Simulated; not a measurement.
System: SrAl$_{2}$H$_{2}$.

Space group P-3m1.

Input

```
crystal:
  lattice:
    - [4.5253, 0.0, 0.0]
    - [-2.26265, 3.9190247597, 0.0]
    - [0.0, 0.0, 4.7214]
  atoms:
    - { symbol: Sr, position: [0.0, 0.0, 0.0] }
    - { symbol: Al, position: [0.3333333333, 0.6666666667, 0.4589] }
    - { symbol: Al, position: [0.6666666667, 0.3333333333, 0.5411] }
    - { symbol: H, position: [0.3333333333, 0.6666666667, 0.0976] }
    - { symbol: H, position: [0.6666666667, 0.3333333333, 0.9024] }
basis:
  ecutwfc: 420
  fft_grid_basis: typed
kpoints:
  mp_grid: { grid: [9, 9, 8] }
hamiltonian:
  xc: pbe
  pseudopotentials: { kind: paw }
scf:
  occupations: { method: gaussian, width: 0.05 }
output:
  forces: true
  stress: true
  eigenvalues: true
  bader: true
  write_density: true
  volumetric_format: npy
  elf: true
```

Run with:

```sh
dft run input.yaml --threads 2 --pin off --max-ram 4096MiB --backend cpu --events-out ev --progress --plain --runs-dir out
```

The picture shows the conventional cell (a = 4.53 Å, b = 4.53 Å, c = 4.72 Å, α = 90.00°, β = 90.00°, γ = 120.00°).

Method: DFT PBE, scalar-relativistic, plane waves, PAW.

Predict the deformation density (crystal less neutral atoms): where will charge gather?

Al–H (1.71 Å): Δρ is +0.06 e/Å³ at the midpoint (close to a masked core, so read it with care).
- Al–Al (2.64 Å): Δρ is +0.09 e/Å³ at the midpoint, where it peaks: a build-up of bond charge.
- H–Sr (2.65 Å): Δρ is −0.015 e/Å³ at the midpoint, so little or no bond charge builds up halfway.
- Al–Sr (3.39 Å): Δρ is −0.016 e/Å³ at the midpoint.
- Over the whole cell, outside the masked cores, the largest gain lies at the edge of the masked core of H, and the largest loss lies at the edge of the masked core of Al.
- In all about 0.17 e an atom is rearranged against the free atoms.
- Bader charges: Sr +1.40, Al +0.10 and H −0.80 e.

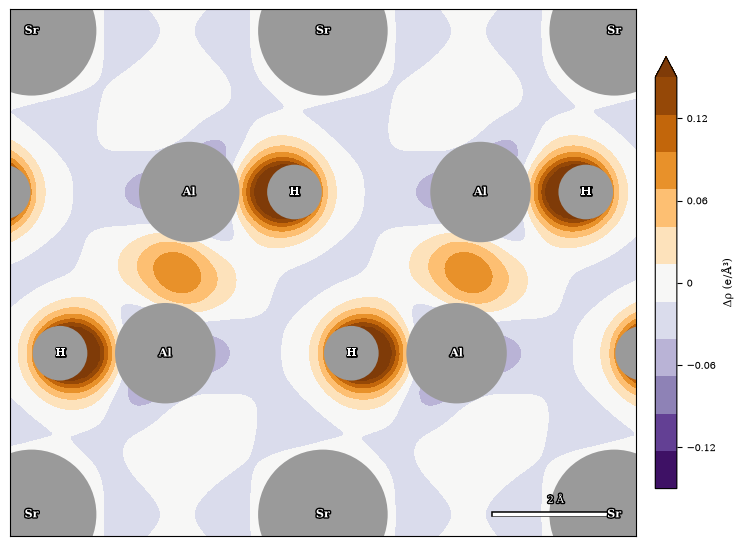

Computed deformation density: a map on the (110) plane of the conventional cell, with grey discs over the atomic cores.

Cores are masked to 1.0 Å (Sr), 0.8 Å (Al) and 0.4 Å (H).

In a PAW calculation such maps are meaningful between the atoms, not at the nuclei.

Cost: the run behind this (5 atoms in its input) took 66 s (wall time) on 2 threads of Arm Neoverse N1, with a peak memory of 0.38 GiB. The host was shared with other jobs. The program was a development build.
